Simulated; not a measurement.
# Geometry relaxation of Rh (part 1 of 2)

Rh (slab, 3 atoms in the cell), computed with DFT PBE, scalar-relativistic, plane waves, PAW, PAW set soft_1, no spin polarisation.

The structure derives from an entry of the Crystallography Open Database. The input holds or restrains some coordinates. Figures and captions count atoms from 1; the log counts them from 0 in places.

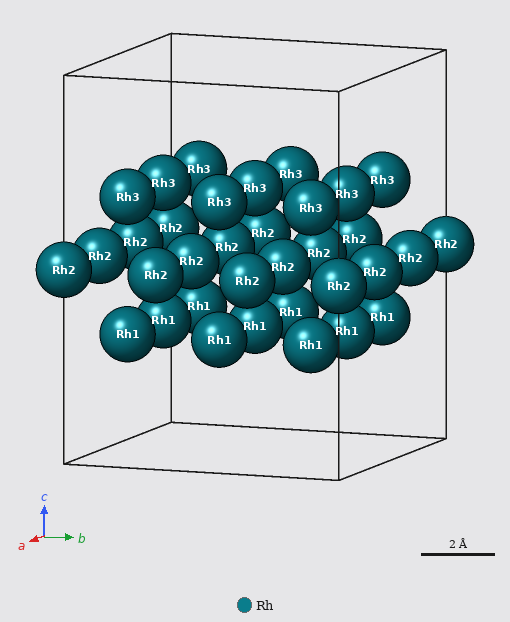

*The input geometry (spheres-only view of the 3 × 3 repeat of the cell, with the vacuum cut short, seen slightly off an axis; atoms are numbered from 1 in the order of the input). An atom can appear more than once, as a periodic image.*

**The input**
```yaml
crystal:
  lattice:
    - [2.7082931626, 0.0, 0.0]
    - [0.0, 2.7082931626, 0.0]
    - [0.0, 0.0, 17.8301049214]
  atoms:
    - { symbol: Rh, position: [0.5, 0.5, 0.3925944368] }
    - { symbol: Rh, position: [0.0, 0.0, 0.5] }
    - { symbol: Rh, position: [0.5, 0.5, 0.6074055632] }
basis:
  ecutwfc: 420
kpoints:
  mp_grid: { grid: [11, 11, 1] }
hamiltonian:
  xc: pbe
  pseudopotentials: { kind: paw, paw: { folder: soft_1 } }
scf:
  occupations: { method: gaussian, width: 0.1 }
output:
  forces: true
  eigenvalues: true
relax:
  adjacent_minimum: "off"
  f_tol: 0.03
  max_steps: 50
  constraints: [{ sites: [0] }]
efield:
  axis: 3
  dipole_correction: true
  ramp_width: 0.04
```

Machine: 4 threads of Arm Neoverse V2, 24 GiB of memory available, shared host.

Run as:
```bash
dft run input.yaml --threads 4 --pin off --max-ram 12288MiB --backend cpu --events-out ev --progress --plain --runs-dir out
```

**The program's output**
```
Engine: dft, aarch64-unknown-linux-gnu
Pseudopotentials: kind: paw
Pseudopotential: Rh, paw, valence charge 17, recommended cutoff 420 eV (normal), [file]
Functional definition: PBE
  parameter kappa = 0.804
  parameter beta = 0.06672455060314922
  exchange = pbe_x(kappa = kappa, mu = beta*pi^2/3)
  correlation = pbe_c(beta = beta)
Crystal: 3 atoms, lattice volume = 130.781 Å³
Basis set: ecut = 420 eV, 2615 PW (Γ), exchange–correlation on 40×40×240 points (8 copies of the dense FFT grid, shifted against one another)
Bands: 31, of which v1, the nominal top of the filled ones, is band 26 counted from 1 (25 counted from 0)
Symmetry: 8 space group operations
k-points: 21 of 121
Non-local potential: Rh, projectors of the file, l = 0: 3, l = 1: 2, l = 2: 2, l = 3: 1
PAW form: soft (Blöchl's): semilocal exchange-correlation on the pseudo side does not see the compensation charge
PAW one-centre angular grid: Rh, 590 points (default); XC on 64 Gauss nodes
Initial density: superposition of atomic densities (neutral atoms: chi_scale 0, normalization atom)
Initial wavefunctions: pseudopotential atomic-orbital guess
Functional: x = pbe(κ = 0.804, μ = 0.2195149727645171), c = pbe(β = 0.06672455060314922)
SCF iter   1: F=—  HF=-19207.883735 eV  |F-HF|=—  |Δ(HF+E_count)|=         —  Δρ=5.23e-2  dr2=4.51e0  ethr=3.10e-3  p=0.000 e·Å  D=4.87e-14 V/Å  ΔV_dip=-0.00 eV  dr2_dipole=4.83e-8  V_vac-E_F(+/−)=5.71/5.71 eV  ⟨swp⟩=7.9  Hψ=2941  notcnv=0
efield: sawtooth ramp at fractional position 0.9800 (placed from the atoms, in the widest stretch of the axis that holds none; the zero of the levels goes with the place), width 0.0400; the density the first Hamiltonian is built on has a dipole p = 0.000 e·Å; the dipole correction subtracts the counter field D = 4.87e-14 V/Å, which shifts the + side's vacuum level by -0.00 eV against the − side's; the planar-averaged density in the ramp window peaks in size at 2.2e-5 e/Å³
preconditioner: auto → LDOS  [metal: Δε(μ)=0.048 eV  Ē_g=5.330 eV  σ=0.100 eV  W_gap=0.26  n_scr=16 (ndim 8)  ℏωp=16.9 eV  f_vac=0.584  D(μ)=6.18/eV (n_scr^D=60)  β→1.0]
SCF iter   2: F=—  HF=-19208.542600 eV  |F-HF|=—  |Δ(HF+E_count)|=   6.59e-1  Δρ=6.46e-2  dr2=6.63e0  ethr=3.10e-3  p=-0.000 e·Å  D=-6.14e-5 V/Å  ΔV_dip=0.00 eV  dr2_dipole=1.05e-7  V_vac-E_F(+/−)=5.08/5.07 eV  ⟨swp⟩=3.1  Hψ=1851  notcnv=0  defer=7
SCF iter   3: F=—  HF=-19206.664036 eV  |F-HF|=—  |Δ(HF+E_count)|=    1.88e0  Δρ=1.16e-2  dr2=1.48e-1  ethr=3.10e-3  p=-0.000 e·Å  D=-4.57e-6 V/Å  ΔV_dip=0.00 eV  dr2_dipole=2.51e-8  V_vac-E_F(+/−)=5.23/5.23 eV  ⟨swp⟩=2.7  Hψ=1584  notcnv=0  defer=6
SCF iter   4: F=—  HF=-19206.621059 eV  |F-HF|=—  |Δ(HF+E_count)|=   4.30e-2  Δρ=2.43e-3  dr2=1.00e-2  ethr=2.89e-4  p=-0.000 e·Å  D=-5.67e-7 V/Å  ΔV_dip=0.00 eV  dr2_dipole=5.75e-10  V_vac-E_F(+/−)=5.09/5.09 eV  ⟨swp⟩=3.3  Hψ=1558  notcnv=0  defer=6
SCF iter   5: F=—  HF=-19206.620459 eV  |F-HF|=—  |Δ(HF+E_count)|=   6.00e-4  Δρ=8.22e-4  dr2=2.20e-3  ethr=1.97e-5  p=0.000 e·Å  D=3.89e-6 V/Å  ΔV_dip=-0.00 eV  dr2_dipole=5.29e-14  V_vac-E_F(+/−)=5.04/5.04 eV  ⟨swp⟩=2.2  Hψ=921  notcnv=0  defer=6
SCF iter   6: F=—  HF=-19206.620574 eV  |F-HF|=—  |Δ(HF+E_count)|=   1.15e-4  Δρ=4.67e-4  dr2=3.84e-4  ethr=4.32e-6  p=-0.000 e·Å  D=-3.73e-6 V/Å  ΔV_dip=0.00 eV  dr2_dipole=1.39e-9  V_vac-E_F(+/−)=4.97/4.97 eV  ⟨swp⟩=2.2  Hψ=920  notcnv=0  defer=6
SCF iter   7: F=—  HF=-19206.620561 eV  |F-HF|=—  |Δ(HF+E_count)|=   1.36e-5  Δρ=1.16e-4  dr2=1.38e-5  ethr=4.41e-8  p=0.000 e·Å  D=1.52e-8 V/Å  ΔV_dip=-0.00 eV  dr2_dipole=1.32e-9  V_vac-E_F(+/−)=4.96/4.96 eV  ⟨swp⟩=9.0  Hψ=3579  notcnv=0
SCF iter   8: F=-19206.620566 eV  HF=-19206.620571 eV  |F-HF|=4.83e-6  |Δ(HF+E_count)|=   9.82e-6  Δρ=5.22e-5  dr2=6.46e-6  ethr=2.70e-8  p=-0.000 e·Å  D=-1.87e-6 V/Å  ΔV_dip=0.00 eV  dr2_dipole=9.94e-10  V_vac-E_F(+/−)=4.96/4.96 eV  ⟨swp⟩=8.0  Hψ=2697  notcnv=0
SCF 1 converged in 8 iterations: F = -19206.620566 eV  dr2 = 6.46e-6
  greatest PAW one-centre occupation: 1.000 electrons in one spin orbital (limit 2), on the Rh atom at site 1 (counted from 0), in its partial waves of l = 0
relax step   1: F+E_penalty+E_count = -19206.62056579 eV  Δ(F+E_penalty+E_count) = +0.000e0 eV  max|allowed force component| = 6.322e-1 eV/Å  Δτ_max = 0.0000 Å  (8 SCF iters, dr2 threshold 2.25e-5 eV, accepted)
Initial density: handed on by an earlier stage of this run
Initial wavefunctions: those handed on with the density
SCF iter   1: F=—  HF=-19206.723211 eV  |F-HF|=—  |Δ(HF+E_count)|=         —  Δρ=1.91e-2  dr2=2.18e0  ethr=3.10e-3  p=-0.000 e·Å  D=-1.86e-6 V/Å  ΔV_dip=0.00 eV  dr2_dipole=5.66e-1  V_vac-E_F(+/−)=4.90/4.90 eV  ⟨swp⟩=5.2  Hψ=2004  notcnv=0  defer=3
efield: sawtooth ramp at fractional position 0.9800 (handed on by an earlier solve), width 0.0400; the density the first Hamiltonian is built on has a dipole p = -0.000 e·Å; the dipole correction subtracts the counter field D = -1.86e-6 V/Å, which shifts the + side's vacuum level by +0.00 eV against the − side's; the planar-averaged density in the ramp window peaks in size at 5.3e-5 e/Å³
preconditioner: auto → LDOS  [metal: Δε(μ)=0.015 eV  Ē_g=5.371 eV  σ=0.100 eV  W_gap=0.09  n_scr=16 (ndim 8)  ℏωp=16.9 eV  f_vac=0.600  D(μ)=6.02/eV (n_scr^D=52)  β→1.0]
SCF iter   2: F=—  HF=-19206.682690 eV  |F-HF|=—  |Δ(HF+E_count)|=   4.05e-2  Δρ=9.30e-3  dr2=8.87e-2  ethr=3.10e-3  p=-0.005 e·Å  D=-6.34e-3 V/Å  ΔV_dip=0.11 eV  dr2_dipole=3.71e-4  V_vac-E_F(+/−)=5.05/4.93 eV  ⟨swp⟩=2.0  Hψ=936  notcnv=0  defer=8
SCF iter   3: F=—  HF=-19206.671638 eV  |F-HF|=—  |Δ(HF+E_count)|=   1.11e-2  Δρ=4.98e-3  dr2=4.26e-2  ethr=1.74e-4  p=0.002 e·Å  D=2.56e-3 V/Å  ΔV_dip=-0.05 eV  dr2_dipole=2.56e-3  V_vac-E_F(+/−)=4.89/4.94 eV  ⟨swp⟩=3.0  Hψ=1459  notcnv=0  defer=8
SCF iter   4: F=—  HF=-19206.667860 eV  |F-HF|=—  |Δ(HF+E_count)|=   3.78e-3  Δρ=1.80e-3  dr2=5.92e-3  ethr=8.36e-5  p=0.000 e·Å  D=4.44e-4 V/Å  ΔV_dip=-0.01 eV  dr2_dipole=3.08e-4  V_vac-E_F(+/−)=4.93/4.94 eV  ⟨swp⟩=1.2  Hψ=657  notcnv=0  defer=8
SCF iter   5: F=—  HF=-19206.667599 eV  |F-HF|=—  |Δ(HF+E_count)|=   2.61e-4  Δρ=3.50e-4  dr2=3.84e-4  ethr=1.16e-5  p=-0.000 e·Å  D=-6.85e-4 V/Å  ΔV_dip=0.01 eV  dr2_dipole=5.15e-5  V_vac-E_F(+/−)=4.94/4.93 eV  ⟨swp⟩=2.4  Hψ=1039  notcnv=0  defer=8
SCF iter   6: F=—  HF=-19206.667623 eV  |F-HF|=—  |Δ(HF+E_count)|=   2.45e-5  Δρ=1.36e-4  dr2=5.14e-5  ethr=7.52e-7  p=-0.000 e·Å  D=-6.47e-4 V/Å  ΔV_dip=0.01 eV  dr2_dipole=2.27e-7  V_vac-E_F(+/−)=4.94/4.93 eV  ⟨swp⟩=2.2  Hψ=937  notcnv=0  defer=8
SCF iter   7: F=-19206.667622 eV  HF=-19206.667631 eV  |F-HF|=8.48e-6  |Δ(HF+E_count)|=   7.58e-6  Δρ=7.64e-5  dr2=1.54e-5  ethr=4.90e-8  p=-0.000 e·Å  D=-6.09e-4 V/Å  ΔV_dip=0.01 eV  dr2_dipole=1.06e-8  V_vac-E_F(+/−)=4.94/4.93 eV  ⟨swp⟩=10.0  Hψ=2972  notcnv=0
WARN: efield: at this solve's end the planar-averaged density reaches -5.40e-5 e/Å³ inside the ramp window [0.9239, 0.0761] (bound 1e-5 e/Å³); by the running means of the window's planes the mean density over a ramp is at most 1.26e-5 e/Å³, which is held to the bound (the quickstart, § The vacuum guard, A window that rings); the window's nearer edge stands 5.64 Å from this solve's nearest atom along the axis. Its work functions, free energy, forces, stress, dipole, levels and responses can be off, and this figure does not tell by how much. A short vacuum, a low `basis.ecutwfc` or `basis.ecutrho_ratio` and negative occupations (`scf.occupations.method`) can put density there. See the manual's quickstart, § The vacuum guard
SCF 2 converged in 7 iterations: F = -19206.667622 eV  dr2 = 1.54e-5
relax step   2: F+E_penalty+E_count = -19206.66762250 eV  Δ(F+E_penalty+E_count) = -4.706e-2 eV  max|allowed force component| = 2.429e-1 eV/Å  Δτ_max = 0.1950 Å  (7 SCF iters, dr2 threshold 2.50e-5 eV, accepted)
SCF iter   1: F=—  HF=-19206.673456 eV  |F-HF|=—  |Δ(HF+E_count)|=         —  Δρ=3.43e-3  dr2=6.73e-2  ethr=1.55e-3  p=-0.000 e·Å  D=-6.09e-4 V/Å  ΔV_dip=0.01 eV  dr2_dipole=1.70e-2  V_vac-E_F(+/−)=4.95/4.94 eV  ⟨swp⟩=3.3  Hψ=1261  notcnv=0  defer=8
efield: sawtooth ramp at fractional position 0.9800 (handed on by an earlier solve), width 0.0400; the density the first Hamiltonian is built on has a dipole p = -0.000 e·Å; the dipole correction subtracts the counter field D = -6.09e-4 V/Å, which shifts the + side's vacuum level by +0.01 eV against the − side's; the planar-averaged density in the ramp window peaks in size at 1.8e-5 e/Å³
preconditioner: auto → LDOS  [metal: Δε(μ)=0.012 eV  Ē_g=5.323 eV  σ=0.100 eV  W_gap=0.07  n_scr=16 (ndim 8)  ℏωp=16.9 eV  f_vac=0.597  D(μ)=6.16/eV (n_scr^D=60)  β→1.0]
SCF iter   2: F=—  HF=-19206.672130 eV  |F-HF|=—  |Δ(HF+E_count)|=   1.33e-3  Δρ=1.36e-3  dr2=2.61e-3  ethr=1.32e-4  p=0.001 e·Å  D=1.18e-3 V/Å  ΔV_dip=-0.02 eV  dr2_dipole=5.19e-4  V_vac-E_F(+/−)=4.92/4.94 eV  ⟨swp⟩=1.9  Hψ=884  notcnv=0  defer=8
SCF iter   3: F=—  HF=-19206.671933 eV  |F-HF|=—  |Δ(HF+E_count)|=   1.97e-4  Δρ=1.08e-3  dr2=1.57e-3  ethr=5.11e-6  p=-0.001 e·Å  D=-7.98e-4 V/Å  ΔV_dip=0.01 eV  dr2_dipole=1.65e-5  V_vac-E_F(+/−)=4.94/4.93 eV  ⟨swp⟩=3.0  Hψ=1395  notcnv=0  defer=8
SCF iter   4: F=—  HF=-19206.671652 eV  |F-HF|=—  |Δ(HF+E_count)|=   2.80e-4  Δρ=1.55e-4  dr2=6.11e-5  ethr=3.09e-6  p=-0.000 e·Å  D=-4.67e-5 V/Å  ΔV_dip=0.00 eV  dr2_dipole=2.85e-6  V_vac-E_F(+/−)=4.94/4.93 eV  ⟨swp⟩=2.0  Hψ=926  notcnv=0  defer=8
SCF iter   5: F=—  HF=-19206.671669 eV  |F-HF|=—  |Δ(HF+E_count)|=   1.67e-5  Δρ=8.54e-5  dr2=1.94e-5  ethr=1.20e-7  p=-0.000 e·Å  D=-5.35e-5 V/Å  ΔV_dip=0.00 eV  dr2_dipole=4.07e-7  V_vac-E_F(+/−)=4.94/4.94 eV  ⟨swp⟩=2.9  Hψ=1133  notcnv=0  defer=8
SCF iter   6: F=—  HF=-19206.671672 eV  |F-HF|=—  |Δ(HF+E_count)|=   3.14e-6  Δρ=4.43e-5  dr2=5.46e-6  ethr=3.81e-8  p=-0.000 e·Å  D=-1.03e-4 V/Å  ΔV_dip=0.00 eV  dr2_dipole=2.94e-8  V_vac-E_F(+/−)=4.94/4.94 eV  ⟨swp⟩=2.0  Hψ=840  notcnv=0  defer=8
SCF iter   7: F=-19206.671674 eV  HF=-19206.671675 eV  |F-HF|=1.91e-7  |Δ(HF+E_count)|=   2.48e-6  Δρ=1.34e-5  dr2=6.47e-7  ethr=7.23e-9  p=-0.000 e·Å  D=-1.14e-4 V/Å  ΔV_dip=0.00 eV  dr2_dipole=4.55e-8  V_vac-E_F(+/−)=4.94/4.94 eV  ⟨swp⟩=9.8  Hψ=2784  notcnv=0
SCF 3 converged in 7 iterations: F = -19206.671674 eV  dr2 = 6.47e-7
relax step   3: F+E_penalty+E_count = -19206.67167438 eV  Δ(F+E_penalty+E_count) = -4.052e-3 eV  max|allowed force component| = 2.170e-2 eV/Å  Δτ_max = 0.0386 Å  (7 SCF iters, dr2 threshold 3.69e-6 eV, accepted)
iter 1 solved again at ethr=1.18e-9 eV; its pass at ethr=3.10e-3 eV (dr2=6.03e-7 eV) is discarded
```
